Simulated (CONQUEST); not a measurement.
Run report: ScPt, band-structure run

- system: ScPt (Pm-3m, 2 atoms in the cell)
- method: Kohn-Sham DFT of a periodic cell, OLYP with D2, PseudoDojo NC LDA, no spin polarisation (CONQUEST 1.3)

The structure derives from an entry of the Crystallography Open Database. It belongs to a series of runs on one base structure; here: volume scaled by 1.04.

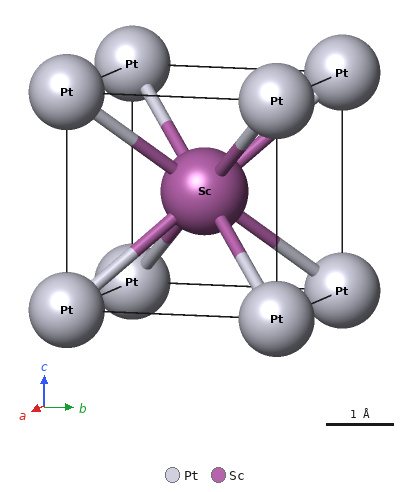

The structure as given in the input (ball-and-stick view of the cell of the calculation, seen slightly off an axis). Near neighbours in the crystal (not all of them lie inside the picture): Pt has 8 Sc at 2.87 Å; Sc has 8 Pt at 2.87 Å.

Results in brief

```json
{"quantity": "outcome", "value": "converged"}
{"quantity": "space group (tolerance 0.01 Å)", "value": "Pm-3m (221)"}
{"quantity": "electrons treated", "value": "29"}
{"quantity": "Fermi energy of the self-consistent step", "value": "−5.612 eV"}
{"quantity": "gap on the band path", "value": "0.00 eV"}
{"quantity": "hardware", "value": "1 thread of AMD EPYC (Zen 5), 16 GiB of memory available, shared host"}
{"quantity": "wall time", "value": "6.7 s"}
{"quantity": "peak memory", "value": "0.28 GiB"}
```

Remarks

Further notes kept with the run: read_and_write: Functional in input file differs to pseudopotential but proceeding: -110131 -1012. Points of doubt noted for this run: potential of other functional. Spin–orbit coupling is left out, which matters for Pt.

Input
```
IO.Title ScPt
IO.Coordinates coords.dat
IO.FractionalAtomicCoords T
IO.Iprint 2
IO.Iprint_init 1
General.NumberOfSpecies 2
General.PseudopotentialType hamann
General.FunctionalType -110131
General.DifferentFunctional T
General.DFT_D2 T
AtomMove.TypeOfRun static
AtomMove.FullStress T
Grid.GridCutoff 100
DM.SolutionMethod diagon
Diag.MPMesh F
Diag.kT 0.00367493
minE.SCTolerance 1e-6
SC.MaxIters 100
minE.SelfConsistent F
General.LoadRho T
Diag.KspaceLines T
Diag.NumKptLines 6
Diag.NumKpts 8
IO.writeDOS T
%block ChemicalSpeciesLabel
1 195.080 Pt
2 44.960 Sc
%endblock
%block Diag.KpointLines
0.000000 0.000000 0.000000
0.000000 0.500000 0.000000
0.000000 0.500000 0.000000
0.500000 0.500000 0.000000
0.500000 0.500000 0.000000
0.000000 0.000000 0.000000
0.000000 0.000000 0.000000
0.500000 0.500000 0.500000
0.500000 0.500000 0.500000
0.000000 0.500000 0.000000
0.500000 0.500000 0.000000
0.500000 0.500000 0.500000
%endblock
```

Run as:
```bash
Conquest (self-consistent run, then this one in the same folder)
```

Log
```
Simulation cell dimensions:     6.2607 a0 x     6.2607 a0 x     6.2607 a0

      Atomic coordinates (a0)
         Atom         X         Y         Z  Species
            1    0.0000    0.0000    0.0000        1
            2    3.1304    3.1304    3.1304        2
    Using
        This calculation includes non-local pseudopotentials,
         with a maximum core radius of      8.02338350

    Job title: ScPt
    Job to be run: static calculation

    Ground state search:
      Support functions represented with PAO basis
      1:1 PAO to SF mapping
      Non-spin-polarised electrons
      Solving for the K matrix using diagonalisation
      Using Fermi-Dirac smearing

    Integration grid size:     32 x   32 x   32

    Integration grid spacing:  0.196 a0 x 0.196 a0 x 0.196 a0

    Number of species:  2
    --------------------------------------------------------
    |   #  mass (au)  Charge (e)  SF Rad (a0)  NSF  Label  |
    --------------------------------------------------------
    |   1    195.080      18.000        7.435   19  Pt     |
    |   2     44.960      11.000        8.413   19  Sc     |
    --------------------------------------------------------

    LibXC version:  6. 2. 2
    Using the GGA functional Handy & Cohen OPTX 01
    Using the GGA functional Lee, Yang & Parr

           radial cut-off to be used is taken to be max PAO cut-off radius for this species:    7.206328

           greatest ang. mom. for making density from PAOs:  2

           radial cut-off to be used is taken to be max PAO cut-off radius for this species:    8.023384

           greatest ang. mom. for making density from PAOs:  2
    Minimum blocs/proc is      512. Maximum blocs/proc is      512
    set_atom_dens: In set_atomic_density, electrons :      29.000000000000
 matrix_size & matrix_size_padH =           38          38

    Screened ion int: energy:    -137.373501827203 Ha

          Harris-Foulkes Energy            :      -179.833770737244663 Ha
          GroundState Energy (E-(1/2)TS)   :      -179.834636179773895 Ha
          Free Energy (E-TS)               :      -179.835501622303156 Ha
          DFT Total Energy                 :      -179.383326102638449 Ha
          Total number of electrons        :        29.000035545592617
      | Number of electrons      =        29.000036
      |* band energy as 2Tr[K.H] =       -36.546718978877593 Ha
      |  screened ion-ion energy =      -137.373501827203256 Ha
      |  Ha correction           =         0.776982699599881 Ha
      |  XC correction           =        -6.690532630763687 Ha
      | GS Energy as E-(1/2)TS   =      -179.834636179773895 Ha
      | Free Energy as E-TS      =      -179.835501622303156 Ha
      |* Harris-Foulkes energy   =      -179.833770737244663 Ha
      |* DFT total energy        =      -179.383326102638449 Ha
      |  estimated accuracy      =        -0.450444634606214 Ha
    get_E_and_F: Change in energy during last step of electronic optimisation:  0.00000E+00

    BIBLIOGRAPHY: Please consider citing the following references in the conquest.bib file

    CONQUEST:         Bowler2002pt, Miyazaki2004, Nakata2020
    Basis:            Bowler2019
    DM:               Bowler:2006xr
    Pseudopotentials: Hamann2013, Bowler2019
    XC references from LibXC:
      C. Lee, W. Yang, and R. G. Parr.,  Phys. Rev. B 37, 785 (1988)

    Warnings written to file Conquest_warnings; please check
```

File coords.dat
```
    6.2607217048     0.0000000000     0.0000000000
    0.0000000000     6.2607217048     0.0000000000
    0.0000000000     0.0000000000     6.2607217048
2
  0.0000000000   0.0000000000   0.0000000000 1 T T T
  0.5000000000   0.5000000000   0.5000000000 2 T T T
```
